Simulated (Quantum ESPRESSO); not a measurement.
## Single-point calculation of ZrS2 (part 2 of 2)

ZrS2 (P-3m1, 3 atoms in the cell); Kohn-Sham DFT of a periodic cell, r2SCAN, SG15 PBE 1.2, no spin polarisation (Quantum ESPRESSO 7.5); cutoff 897.98 eV, 6×6×4 k-mesh, fermi-dirac of 0.05 eV. The structure derives from a Materials Project entry. The volume is scaled by 1.06.

Geometry of the input (Å; fractional positions):
```
3.7638  0.0000  0.0000
-1.8819  3.2595  0.0000
0.0000  0.0000  6.1596
Zr 0.0000  0.0000  0.0000
S  0.3333  0.6667  0.2379
S  0.6667  0.3333  0.7621
```

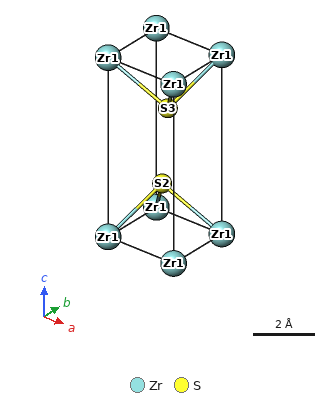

Figure 1. The input geometry (ball-and-stick view of the cell of the calculation, seen slightly off an axis; atoms are numbered from 1 in the order of the input). An atom can appear more than once, as a periodic image.

## The program's output, continued
```
          k = 0.1667 0.0962-0.3055 (  4618 PWs)   bands (ev):

   -45.7129 -22.7328 -22.6679 -22.6289  -7.0189  -6.4044   2.3397   2.5741
     3.0001   4.1504   4.7503   4.8511   7.4571   8.0963   8.8996  10.1118
    10.7251  13.4771  13.9690

          k = 0.1667 0.0962-0.1528 (  4603 PWs)   bands (ev):

   -45.7129 -22.7327 -22.6679 -22.6289  -7.1113  -6.2857   2.0115   2.6833
     2.9705   4.0502   4.9303   5.2118   7.4770   8.0924   8.7839  10.1794
    10.5423  13.1004  13.5267

          k = 0.1667 0.2887 0.0000 (  4613 PWs)   bands (ev):

   -45.7080 -22.7319 -22.7167 -22.6544  -6.7872  -6.2744   2.4213   2.5660
     2.7518   3.3996   4.0178   5.0951   7.8079   8.2303   9.0899  10.1479
    11.0269  14.0376  14.8651

          k = 0.1667 0.2887 0.1528 (  4604 PWs)   bands (ev):

   -45.7080 -22.7319 -22.7168 -22.6544  -6.7336  -6.3350   2.2113   2.5494
     2.9661   3.5485   4.0229   5.0144   7.8572   8.1266   9.1489  10.2429
    10.6997  14.1226  14.7204

          k = 0.1667 0.2887-0.3055 (  4610 PWs)   bands (ev):

   -45.7080 -22.7319 -22.7168 -22.6544  -6.6553  -6.4203   2.1308   2.4493
     3.1285   3.7649   3.9892   4.9126   7.9335   8.0081   9.1968  10.3700
    10.3744  14.3074  14.4690

          k = 0.1667 0.2887-0.1528 (  4604 PWs)   bands (ev):

   -45.7080 -22.7319 -22.7168 -22.6544  -6.7336  -6.3350   2.2113   2.5494
     2.9661   3.5485   4.0229   5.0144   7.8572   8.1266   9.1489  10.2429
    10.6997  14.1226  14.7204

          k = 0.1667 0.4811 0.0000 (  4616 PWs)   bands (ev):

   -45.7032 -22.7885 -22.7004 -22.6865  -6.4418  -6.2580   1.8466   2.5836
     3.2253   3.3533   3.6367   4.3169   7.7207   8.7839   9.0988  10.4988
    11.4053  13.8319  14.2300

          k = 0.1667 0.4811 0.1528 (  4622 PWs)   bands (ev):

   -45.7032 -22.7885 -22.7005 -22.6865  -6.4821  -6.2122   1.7885   2.3839
     3.1542   3.5610   3.7233   4.5215   7.6124   8.8095   9.0867  10.4858
    11.3660  13.4909  14.1063

          k = 0.1667 0.4811-0.3055 (  4620 PWs)   bands (ev):

   -45.7032 -22.7885 -22.7005 -22.6865  -6.4725  -6.2225   1.7595   2.3282
     3.1642   3.6492   3.7822   4.5141   7.6048   8.6930   9.1017  10.6107
    11.4738  13.1524  13.8700

          k = 0.1667 0.4811-0.1528 (  4622 PWs)   bands (ev):

   -45.7032 -22.7885 -22.7005 -22.6865  -6.4267  -6.2737   1.8181   2.4917
     3.1948   3.5638   3.6696   4.2863   7.7200   8.6676   9.1089  10.6000
    11.5764  13.1815  14.5277

          k = 0.1667-0.4811 0.0000 (  4616 PWs)   bands (ev):

   -45.7032 -22.7885 -22.7004 -22.6865  -6.4418  -6.2580   1.8466   2.5836
     3.2253   3.3533   3.6367   4.3169   7.7207   8.7839   9.0988  10.4988
    11.4053  13.8319  14.2299

          k = 0.1667-0.4811 0.1528 (  4622 PWs)   bands (ev):

   -45.7032 -22.7885 -22.7005 -22.6865  -6.4267  -6.2737   1.8181   2.4917
     3.1948   3.5638   3.6696   4.2863   7.7200   8.6676   9.1089  10.6000
    11.5764  13.1815  14.5277

          k = 0.1667-0.4811-0.3055 (  4620 PWs)   bands (ev):

   -45.7032 -22.7885 -22.7005 -22.6865  -6.4725  -6.2225   1.7595   2.3282
     3.1642   3.6492   3.7822   4.5141   7.6048   8.6930   9.1017  10.6107
    11.4738  13.1524  13.8699

          k = 0.1667-0.4811-0.1528 (  4622 PWs)   bands (ev):

   -45.7032 -22.7885 -22.7005 -22.6865  -6.4821  -6.2122   1.7885   2.3839
     3.1542   3.5610   3.7233   4.5215   7.6124   8.8095   9.0867  10.4858
    11.3660  13.4908  14.1061

          k = 0.1667-0.2887 0.0000 (  4613 PWs)   bands (ev):

   -45.7080 -22.7319 -22.7167 -22.6544  -6.7872  -6.2744   2.4213   2.5660
     2.7518   3.3996   4.0178   5.0951   7.8079   8.2303   9.0899  10.1479
    11.0269  14.0376  14.8649

          k = 0.1667-0.2887 0.1528 (  4604 PWs)   bands (ev):

   -45.7080 -22.7319 -22.7168 -22.6544  -6.7336  -6.3350   2.2113   2.5494
     2.9661   3.5485   4.0229   5.0144   7.8572   8.1266   9.1489  10.2429
    10.6997  14.1226  14.7204

          k = 0.1667-0.2887-0.3055 (  4610 PWs)   bands (ev):

   -45.7080 -22.7319 -22.7168 -22.6544  -6.6553  -6.4203   2.1308   2.4493
     3.1285   3.7649   3.9892   4.9126   7.9335   8.0081   9.1968  10.3700
    10.3744  14.3074  14.4691

          k = 0.1667-0.2887-0.1528 (  4604 PWs)   bands (ev):

   -45.7080 -22.7319 -22.7168 -22.6544  -6.7336  -6.3350   2.2113   2.5494
     2.9661   3.5485   4.0229   5.0144   7.8572   8.1266   9.1489  10.2429
    10.6997  14.1226  14.7203

          k = 0.1667-0.0962 0.0000 (  4614 PWs)   bands (ev):

   -45.7129 -22.7327 -22.6679 -22.6290  -7.1749  -6.1997   1.8581   2.6453
     2.9863   4.1015   4.8950   5.4954   7.5005   8.0948   8.5408  10.3109
    10.6211  12.6380  13.4085

          k = 0.1667-0.0962 0.1528 (  4603 PWs)   bands (ev):

   -45.7129 -22.7327 -22.6679 -22.6289  -7.1113  -6.2857   2.0115   2.6833
     2.9705   4.0502   4.9303   5.2118   7.4770   8.0924   8.7839  10.1794
    10.5423  13.1004  13.5267

          k = 0.1667-0.0962-0.3055 (  4618 PWs)   bands (ev):

   -45.7129 -22.7328 -22.6679 -22.6289  -7.0189  -6.4044   2.3397   2.5741
     3.0001   4.1504   4.7503   4.8511   7.4571   8.0963   8.8996  10.1118
    10.7251  13.4771  13.9689

          k = 0.1667-0.0962-0.1528 (  4603 PWs)   bands (ev):

   -45.7129 -22.7327 -22.6679 -22.6289  -7.1015  -6.2999   2.1055   2.6067
     3.0168   4.1220   4.8156   5.1132   7.4689   8.0993   8.6757  10.2131
    10.8069  13.0905  13.5748

          k = 0.3333 0.1925 0.0000 (  4614 PWs)   bands (ev):

   -45.7064 -22.7665 -22.7101 -22.6503  -6.6755  -6.2704   2.0629   2.7433
     2.8776   3.1602   4.4105   4.6960   7.2098   8.7684   9.0843  10.9372
    10.9448  13.4030  14.1175

          k = 0.3333 0.1925 0.1528 (  4618 PWs)   bands (ev):

   -45.7064 -22.7665 -22.7101 -22.6503  -6.5953  -6.3597   2.0502   2.5366
     3.1644   3.3324   4.3935   4.4685   7.1938   8.7963   9.0104  10.9533
    11.1552  12.8177  14.4635

          k = 0.3333 0.1925-0.3055 (  4622 PWs)   bands (ev):

   -45.7064 -22.7665 -22.7102 -22.6503  -6.6171  -6.3308   1.8715   2.3722
     3.1019   3.5981   4.4998   4.7854   7.1274   8.8092   9.1036  10.6751
    10.7471  12.8350  13.6488

          k = 0.3333 0.1925-0.1528 (  4618 PWs)   bands (ev):

   -45.7064 -22.7665 -22.7101 -22.6503  -6.6879  -6.2509   1.8659   2.4405
     3.0986   3.3058   4.5165   5.0178   7.1367   8.7793   9.2070  10.4914
    10.7409  13.1110  13.4557

          k = 0.3333 0.3849 0.0000 (  4616 PWs)   bands (ev):

   -45.7032 -22.7885 -22.7004 -22.6865  -6.4418  -6.2580   1.8466   2.5836
     3.2253   3.3533   3.6367   4.3169   7.7207   8.7839   9.0988  10.4988
    11.4053  13.8318  14.2299

          k = 0.3333 0.3849 0.1528 (  4622 PWs)   bands (ev):

   -45.7032 -22.7885 -22.7005 -22.6865  -6.4267  -6.2737   1.8181   2.4917
     3.1948   3.5638   3.6696   4.2863   7.7200   8.6676   9.1089  10.6000
    11.5764  13.1815  14.5276

          k = 0.3333 0.3849-0.3055 (  4620 PWs)   bands (ev):

   -45.7032 -22.7885 -22.7005 -22.6865  -6.4725  -6.2225   1.7595   2.3282
     3.1642   3.6492   3.7822   4.5141   7.6048   8.6930   9.1017  10.6107
    11.4738  13.1524  13.8699

          k = 0.3333 0.3849-0.1528 (  4622 PWs)   bands (ev):

   -45.7032 -22.7885 -22.7005 -22.6865  -6.4821  -6.2122   1.7885   2.3839
     3.1542   3.5610   3.7233   4.5215   7.6124   8.8095   9.0867  10.4858
    11.3660  13.4908  14.1061

          k = 0.3333 0.5774 0.0000 (  4599 PWs)   bands (ev):

   -45.7016 -22.7527 -22.7527 -22.6947  -6.2850  -6.2849   2.3040   2.4089
     2.4089   3.6391   3.6391   4.1064   8.0510   8.9300   8.9300  10.6579
    10.6579  13.7912  15.6299

          k = 0.3333 0.5774 0.1528 (  4635 PWs)   bands (ev):

   -45.7016 -22.7527 -22.7527 -22.6947  -6.2855  -6.2855   2.3431   2.3431
     2.4133   3.7434   3.7434   3.9283   8.0957   8.8281   8.8281  10.8820
    10.8820  14.0395  15.0843

          k = 0.3333 0.5774-0.3055 (  4638 PWs)   bands (ev):

   -45.7016 -22.7526 -22.7526 -22.6948  -6.2861  -6.2861   2.2854   2.2854
     2.5512   3.7245   3.8405   3.8405   8.1383   8.7378   8.7378  11.1245
    11.1245  14.2980  14.5462

          k = 0.3333 0.5774-0.1528 (  4635 PWs)   bands (ev):

   -45.7016 -22.7527 -22.7527 -22.6947  -6.2855  -6.2855   2.3431   2.3431
     2.4133   3.7434   3.7434   3.9283   8.0957   8.8281   8.8281  10.8820
    10.8820  14.0395  15.0843

          k = 0.3333-0.3849 0.0000 (  4616 PWs)   bands (ev):

   -45.7032 -22.7885 -22.7004 -22.6865  -6.4418  -6.2580   1.8466   2.5836
     3.2253   3.3533   3.6367   4.3169   7.7207   8.7839   9.0988  10.4988
    11.4053  13.8319  14.2299

          k = 0.3333-0.3849 0.1528 (  4622 PWs)   bands (ev):

   -45.7032 -22.7885 -22.7005 -22.6865  -6.4821  -6.2122   1.7885   2.3839
     3.1542   3.5610   3.7233   4.5215   7.6124   8.8095   9.0867  10.4858
    11.3660  13.4909  14.1062

          k = 0.3333-0.3849-0.3055 (  4620 PWs)   bands (ev):

   -45.7032 -22.7885 -22.7005 -22.6865  -6.4725  -6.2225   1.7595   2.3282
     3.1642   3.6492   3.7822   4.5141   7.6048   8.6930   9.1017  10.6107
    11.4738  13.1524  13.8700

          k = 0.3333-0.3849-0.1528 (  4622 PWs)   bands (ev):

   -45.7032 -22.7885 -22.7005 -22.6865  -6.4267  -6.2737   1.8181   2.4917
     3.1948   3.5638   3.6696   4.2863   7.7200   8.6676   9.1089  10.6000
    11.5764  13.1815  14.5277

          k = 0.3333-0.1925 0.0000 (  4614 PWs)   bands (ev):

   -45.7064 -22.7665 -22.7101 -22.6503  -6.6755  -6.2704   2.0629   2.7433
     2.8776   3.1602   4.4105   4.6960   7.2098   8.7684   9.0843  10.9372
    10.9448  13.4030  14.1176

          k = 0.3333-0.1925 0.1528 (  4618 PWs)   bands (ev):

   -45.7064 -22.7665 -22.7101 -22.6503  -6.6879  -6.2509   1.8659   2.4405
     3.0986   3.3058   4.5165   5.0178   7.1367   8.7793   9.2070  10.4914
    10.7409  13.1110  13.4557

          k = 0.3333-0.1925-0.3055 (  4622 PWs)   bands (ev):

   -45.7064 -22.7665 -22.7102 -22.6503  -6.6171  -6.3308   1.8715   2.3722
     3.1019   3.5981   4.4998   4.7854   7.1274   8.8092   9.1036  10.6751
    10.7471  12.8350  13.6488

          k = 0.3333-0.1925-0.1528 (  4618 PWs)   bands (ev):

   -45.7064 -22.7665 -22.7101 -22.6503  -6.5953  -6.3597   2.0502   2.5366
     3.1644   3.3324   4.3935   4.4685   7.1938   8.7963   9.0104  10.9533
    11.1552  12.8177  14.4635

          k = 0.3333 0.0000 0.0000 (  4613 PWs)   bands (ev):

   -45.7080 -22.7319 -22.7167 -22.6544  -6.7872  -6.2744   2.4213   2.5660
     2.7518   3.3996   4.0178   5.0951   7.8079   8.2303   9.0899  10.1479
    11.0269  14.0376  14.8647

          k = 0.3333 0.0000 0.1528 (  4604 PWs)   bands (ev):

   -45.7080 -22.7319 -22.7168 -22.6544  -6.7336  -6.3350   2.2113   2.5494
     2.9661   3.5485   4.0229   5.0144   7.8572   8.1266   9.1489  10.2429
    10.6997  14.1226  14.7203

          k = 0.3333 0.0000-0.3055 (  4610 PWs)   bands (ev):

   -45.7080 -22.7319 -22.7168 -22.6544  -6.6553  -6.4203   2.1308   2.4493
     3.1285   3.7649   3.9892   4.9126   7.9335   8.0081   9.1968  10.3700
    10.3744  14.3075  14.4691

          k = 0.3333 0.0000-0.1528 (  4604 PWs)   bands (ev):

   -45.7080 -22.7319 -22.7168 -22.6544  -6.7336  -6.3350   2.2113   2.5494
     2.9661   3.5485   4.0229   5.0144   7.8572   8.1266   9.1489  10.2429
    10.6997  14.1226  14.7205

          k =-0.5000-0.2887 0.0000 (  4618 PWs)   bands (ev):

   -45.7032 -22.8143 -22.6993 -22.6610  -6.5245  -6.1702   1.4363   3.0054
     3.1566   3.3351   3.9549   4.3463   7.0566   8.9972   9.2308  11.2583
    11.5373  12.7463  13.7471

          k =-0.5000-0.2887 0.1528 (  4626 PWs)   bands (ev):

   -45.7032 -22.8143 -22.6994 -22.6610  -6.5549  -6.1329   1.3919   2.7133
     3.1014   3.4119   4.3768   4.4361   7.0078   8.9934   9.2311  11.0891
    11.6833  12.2455  13.4805

          k =-0.5000-0.2887-0.3055 (  4632 PWs)   bands (ev):

   -45.7032 -22.8143 -22.6994 -22.6610  -6.5806  -6.1001   1.3434   2.5537
     3.0523   3.4428   4.5209   4.7389   6.9374   8.9890   9.2307  10.9341
    11.8433  11.9462  13.1367

          k =-0.5000-0.0962 0.0000 (  4616 PWs)   bands (ev):

   -45.7032 -22.7885 -22.7004 -22.6865  -6.4418  -6.2580   1.8466   2.5836
     3.2253   3.3533   3.6367   4.3169   7.7207   8.7839   9.0988  10.4988
    11.4053  13.8318  14.2299

          k =-0.5000-0.0962 0.1528 (  4622 PWs)   bands (ev):

   -45.7032 -22.7885 -22.7005 -22.6865  -6.4821  -6.2122   1.7885   2.3839
     3.1542   3.5610   3.7233   4.5215   7.6124   8.8095   9.0867  10.4858
    11.3660  13.4909  14.1062

          k =-0.5000-0.0962-0.3055 (  4620 PWs)   bands (ev):

   -45.7032 -22.7885 -22.7005 -22.6865  -6.4725  -6.2225   1.7595   2.3282
     3.1642   3.6492   3.7822   4.5141   7.6048   8.6930   9.1017  10.6107
    11.4738  13.1524  13.8699

          k =-0.5000-0.0962-0.1528 (  4622 PWs)   bands (ev):

   -45.7032 -22.7885 -22.7005 -22.6865  -6.4267  -6.2737   1.8181   2.4917
     3.1948   3.5638   3.6696   4.2863   7.7200   8.6676   9.1089  10.6000
    11.5764  13.1815  14.5277

          k =-0.5000 0.0962 0.0000 (  4616 PWs)   bands (ev):

   -45.7032 -22.7885 -22.7004 -22.6865  -6.4418  -6.2580   1.8466   2.5836
     3.2253   3.3533   3.6367   4.3169   7.7207   8.7839   9.0988  10.4988
    11.4053  13.8319  14.2301

          k =-0.5000 0.0962 0.1528 (  4622 PWs)   bands (ev):

   -45.7032 -22.7885 -22.7005 -22.6865  -6.4267  -6.2737   1.8181   2.4917
     3.1948   3.5638   3.6696   4.2863   7.7200   8.6676   9.1089  10.6000
    11.5764  13.1815  14.5277

          k =-0.5000 0.0962-0.3055 (  4620 PWs)   bands (ev):

   -45.7032 -22.7885 -22.7005 -22.6865  -6.4725  -6.2225   1.7595   2.3282
     3.1642   3.6492   3.7822   4.5141   7.6048   8.6930   9.1017  10.6107
    11.4738  13.1524  13.8699

          k =-0.5000 0.0962-0.1528 (  4622 PWs)   bands (ev):

   -45.7032 -22.7885 -22.7005 -22.6865  -6.4821  -6.2122   1.7885   2.3839
     3.1542   3.5610   3.7233   4.5215   7.6124   8.8095   9.0867  10.4858
    11.3660  13.4908  14.1061

          k =-0.5000-0.8660 0.0000 (  4618 PWs)   bands (ev):

   -45.7032 -22.8143 -22.6993 -22.6610  -6.5245  -6.1702   1.4363   3.0054
     3.1566   3.3351   3.9549   4.3463   7.0566   8.9972   9.2308  11.2583
    11.5373  12.7463  13.7471

          k =-0.5000-0.8660 0.1528 (  4626 PWs)   bands (ev):

   -45.7032 -22.8143 -22.6994 -22.6610  -6.5549  -6.1329   1.3919   2.7133
     3.1014   3.4119   4.3768   4.4361   7.0078   8.9934   9.2311  11.0891
    11.6833  12.2455  13.4805

          k =-0.5000-0.8660-0.3055 (  4632 PWs)   bands (ev):

   -45.7032 -22.8143 -22.6994 -22.6610  -6.5806  -6.1001   1.3434   2.5537
     3.0523   3.4428   4.5209   4.7389   6.9374   8.9890   9.2307  10.9341
    11.8433  11.9462  13.1368

     the Fermi energy is     6.2281 ev

!    total energy              =    -136.20717496 Ry
     estimated scf accuracy    <          6.8E-09 Ry
     smearing contrib. (-TS)   =      -0.00000001 Ry
     internal energy E=F+TS    =    -136.20717496 Ry

     The total energy is F=E-TS. E is the sum of the following terms:
     one-electron contribution =     -60.39868085 Ry
     hartree contribution      =      36.44695976 Ry
     xc contribution           =     -20.83143518 Ry
     ewald contribution        =     -91.42401868 Ry

     convergence has been achieved in  10 iterations

     Computing stress (Cartesian axis) and pressure

          total   stress  (Ry/bohr**3)                   (kbar)     P=      -48.88
  -0.00035451  -0.00000000   0.00000000          -52.15       -0.00        0.00
  -0.00000000  -0.00035451  -0.00000000           -0.00      -52.15       -0.00
   0.00000000  -0.00000000  -0.00028772            0.00       -0.00      -42.33

=------------------------------------------------------------------------------=
   JOB DONE.
=------------------------------------------------------------------------------=
```

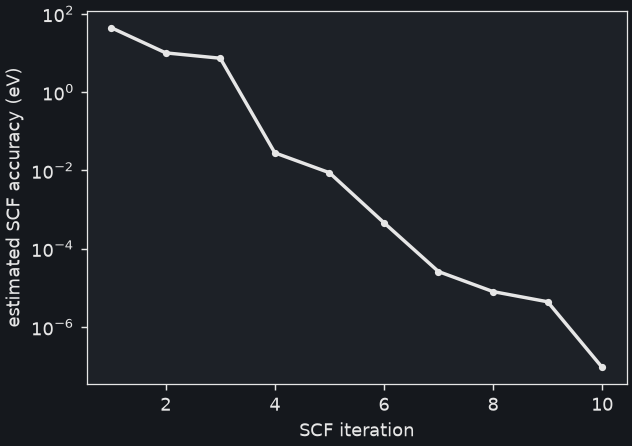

Figure 2. Convergence of the self-consistent field: estimated SCF accuracy against the iteration. The field takes 10 iterations in all.

## Results in brief

```tsv
quantity	value
outcome	converged
space group (tolerance 0.01 Å)	P-3m1 (164)
electrons treated	24
free energy	−1853.1930 eV
Fermi energy	6.228 eV
gap on the k-point mesh	1.43 eV
pressure	−4.89 GPa
wall time	4.9 min (CPU time 9.7 min)
peak memory	0.34 GiB
```

## Remarks

Further notes kept with the run: potentials made for another functional. Points of doubt noted for this run: potentials made for another functional.

Hardware: 2 MPI ranks of Arm Neoverse V1. The host was shared with other jobs.
